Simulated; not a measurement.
**CoSi: 7 runs along one coordinate**

System: CoSi (P2₁2₁2₁, 8 atoms in the cell).
Method: DFT PBEsol, scalar-relativistic, plane waves, PAW, no spin polarisation.

The 7 runs differ only in the geometry, by a strain of the cell at fixed fractional positions. Against run 4, the strain is εxx = −0.86 η and εyy = η. The structure derives from an entry of the Crystallography Open Database.

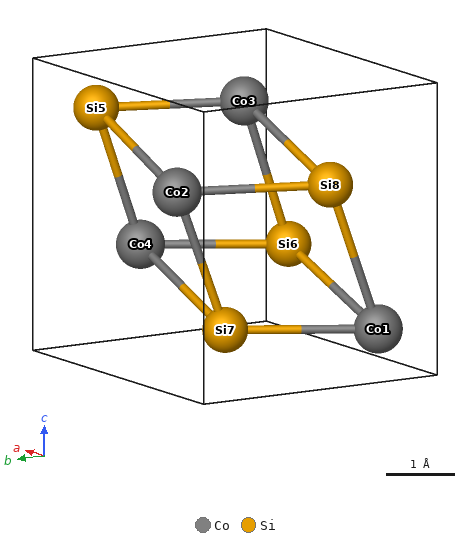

Figure 1. The structure of run 4 (ball-and-stick view of the cell of the calculation, seen at an oblique angle; atoms are numbered from 1 in the order of the input). An atom can appear more than once, as a periodic image.

**Input of run 4**
```yaml
crystal:
  lattice:
    - [4.7147624367, 0.0, 0.0]
    - [0.0, 4.0568886083, 0.0]
    - [0.0, 0.0, 4.3858255225]
  atoms:
    - { symbol: Co, position: [0.1456446743, 0.1456446743, 0.1456446743] }
    - { symbol: Co, position: [0.3543553257, 0.8543553257, 0.6456446743] }
    - { symbol: Co, position: [0.6456446743, 0.3543553257, 0.8543553257] }
    - { symbol: Co, position: [0.8543553257, 0.6456446743, 0.3543553257] }
    - { symbol: Si, position: [0.8433288496, 0.8433288496, 0.8433288496] }
    - { symbol: Si, position: [0.6566711504, 0.1566711504, 0.3433288496] }
    - { symbol: Si, position: [0.3433288496, 0.6566711504, 0.1566711504] }
    - { symbol: Si, position: [0.1566711504, 0.3433288496, 0.6566711504] }
basis:
  ecutwfc: 420
kpoints:
  mp_grid: { grid: [10, 10, 10] }
hamiltonian:
  xc: pbesol
scf:
  occupations: { method: gaussian, width: 0.15 }
output:
  forces: true
  stress: true
  eigenvalues: true
```

Command:
```bash
dft run input.yaml --threads 2 --pin off --max-ram 5120MiB --backend cpu --events-out ev --progress --plain --runs-dir out
```

Lattice vectors (Å) and fractional positions of run 4:
```
   4.714762    0.000000    0.000000
   0.000000    4.056889    0.000000
   0.000000    0.000000    4.385826
Co  0.145645  0.145645  0.145645
Co  0.354355  0.854355  0.645645
Co  0.645645  0.354355  0.854355
Co  0.854355  0.645645  0.354355
Si  0.843329  0.843329  0.843329
Si  0.656671  0.156671  0.343329
Si  0.343329  0.656671  0.156671
Si  0.156671  0.343329  0.656671
```

Run 5 differs from it as follows:
```diff
-    - [4.7147624367, 0.0, 0.0]
-    - [0.0, 4.0568886083, 0.0]
+    - [4.5502939796, 0.0, 0.0]
+    - [0.0, 4.2213570654, 0.0]
```

**Results, with one run withheld**

| run | strain parameter η (%) | free energy per atom, from the lowest run given (meV) | pressure (GPa) |
| --- | --- | --- | --- |
| 1 | −8.1081 | 291.83 | 21.78 |
| 2 | −6.0757 | 199.64 | 16.80 |
| 3 | −4.0541 | 120.19 | 12.44 |
| 4 | 0.0000 | 0.00 | 5.61 |
| 5 | 4.0541 | ? | ? |
| 6 | 16.2162 | 8.30 | 6.16 |
| 7 | 20.2703 | 151.54 | 14.36 |

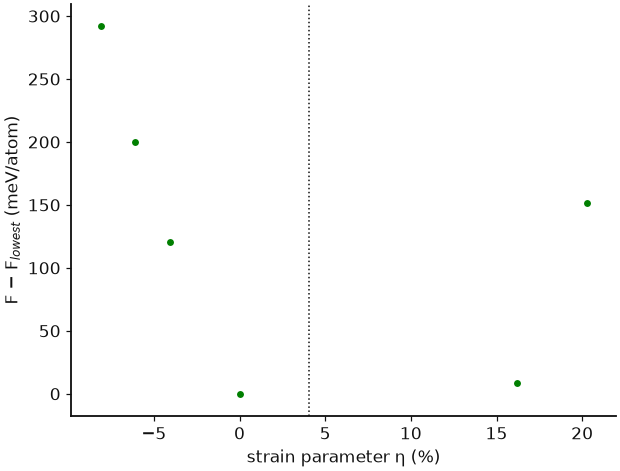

Figure 2. Free energy per atom of the runs given; the dotted line marks run 5.

What should run 5 give?

A cubic polynomial in the coordinate, fitted to the 6 runs given, misses them by at most 1.71 meV per atom. With x = η − 3.0414, it reads F = −63.163 − 15.662 x + 1.5159 x² + 0.0066918 x³ (meV per atom). At run 5 it gives −77.46 meV per atom, and the run itself gives −69.91. The fit has its minimum at η = 8.0417 %. The fit misses that run by 7.55 meV per atom.

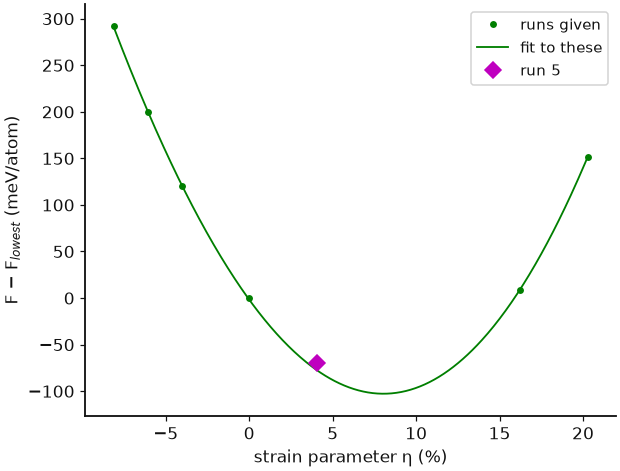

Figure 3. The fit and the withheld run.

**Output, shortened to warnings, some set-up lines, iterations and results (run 5)**
```
Basis set: ecut = 420 eV, 1623 PW (Γ), exchange–correlation on 64×60×60 points (8 copies of the dense FFT grid, shifted against one another)
Symmetry: 4 space group operations
k-points: 216 of 1000 (time reversal used)
Initial density: superposition of atomic densities (neutral atoms: chi_scale 0, normalization atom), corrected by the library's trained network
[...]
SCF iter   1: F=—  HF=-22863.618107 eV  |F-HF|=—  |Δ(HF+E_count)|=         —  Δρ=1.65e-2  dr2=1.06e-1  ethr=1.77e-3  ⟨swp⟩=6.8  Hψ=43064  notcnv=0  defer=9
SCF iter   2: F=—  HF=-22863.598352 eV  |F-HF|=—  |Δ(HF+E_count)|=   1.98e-2  Δρ=5.13e-3  dr2=1.01e-2  ethr=1.26e-4  ⟨swp⟩=2.9  Hψ=19109  notcnv=0  defer=68
SCF iter   3: F=—  HF=-22863.596875 eV  |F-HF|=—  |Δ(HF+E_count)|=   1.48e-3  Δρ=8.37e-4  dr2=1.67e-4  ethr=1.20e-5  ⟨swp⟩=2.2  Hψ=14446  notcnv=0  defer=68
SCF iter   4: F=—  HF=-22863.596859 eV  |F-HF|=—  |Δ(HF+E_count)|=   1.58e-5  Δρ=1.92e-4  dr2=1.07e-5  ethr=1.98e-7  ⟨swp⟩=2.0  Hψ=15781  notcnv=0  defer=68
SCF iter   5: F=—  HF=-22863.596912 eV  |F-HF|=—  |Δ(HF+E_count)|=   5.33e-5  Δρ=1.48e-4  dr2=1.27e-5  ethr=1.28e-8  ⟨swp⟩=2.0  Hψ=19547  notcnv=0  defer=68
SCF iter   6: F=—  HF=-22863.596911 eV  |F-HF|=—  |Δ(HF+E_count)|=   1.54e-6  Δρ=4.17e-5  dr2=1.33e-6  ethr=1.28e-8  ⟨swp⟩=1.9  Hψ=12405  notcnv=0  defer=68
SCF iter   7: F=-22863.596910 eV  HF=-22863.596910 eV  |F-HF|=1.20e-9  |Δ(HF+E_count)|=   1.28e-7  Δρ=7.54e-6  dr2=2.33e-8  ethr=1.19e-10  ⟨swp⟩=8.1  Hψ=51088  notcnv=0
SCF 1 converged in 7 iterations: F = -22863.596910 eV  dr2 = 2.33e-8
SCF converged after 7 iterations
Free energy (F): -22863.596910 eV
Harris-Foulkes:  -22863.596910 eV  (|F-HF|=1.20e-9)
Internal energy: -22863.580284 eV  (E = F + TS)
E sigma→0 (E₀):  -22863.588597 eV
Entropy (-TS):   -0.016626 eV (-2.078 meV/atom)
Fermi energy:    17.236634 eV
--- Per-component energies (eV) ---
  E_band       = -904.612433
  E_kinetic    = 2019.778183
  E_local      = -14054.082467  (includes V_loc(G=0)·N_el)
  E_nonlocal   = 1930.012745
  E_hartree    = 6101.436253
  E_xc         = -866.458685
  E_vxc        = -1027.672042  (∫ρ·V_xc dr)
  E_paw        = -7934.910418  (= ΣΔE_a)
  E_vpaw       = -1975.533353  (= ΣTr[D̂ρ^β])
  E_aug_tail   = 0.000280  (compensation charges beyond the density's cutoff)
  E_ewald      = -10060.236095
  E_core_change = 0.879920  (= ΣΔE_core)
  E_smearing   = -0.016626  (= −TS)
  E_closure    = -0.000000  (closes the sum)
  Σ components = -22863.596910   (vs F -22863.596910, Δ=0.00e0)
--- Forces (eV/Å), atoms counted from 1 ---
  atom   1  Co    -0.07769912     0.07714543    -0.04984957
  atom   2  Co     0.07769912    -0.07714543    -0.04984957
  atom   3  Co    -0.07769912    -0.07714543     0.04984957
  atom   4  Co     0.07769912     0.07714543     0.04984957
  atom   5  Si    -0.01664159     0.10579539     0.00165034
  atom   6  Si     0.01664159    -0.10579539     0.00165034
  atom   7  Si    -0.01664159    -0.10579539    -0.00165034
  atom   8  Si     0.01664159     0.10579539    -0.00165034
  max |Σ_I F_I| component: 1.39e-17 eV/Å
--- Stress (GPa, compression-positive) ---
       -7.287678       0.000000       0.000000
        0.000000      11.238126       0.000000
        0.000000       0.000000       0.298393
  P = ⅓ Tr σ = 1.4163 GPa (14.163 kbar)
```

Notes: The run has no spin polarisation, so a magnetic state may lie lower.

Time and hardware: 7 timed runs behind this (PBEsol single point; inputs of 8 atoms) took 13 to 15 s of wall time each (median 13 s), on 2 threads of AMD EPYC 9R45 (Zen 5). The hosts were shared, so the times are rough. The program was a development build.
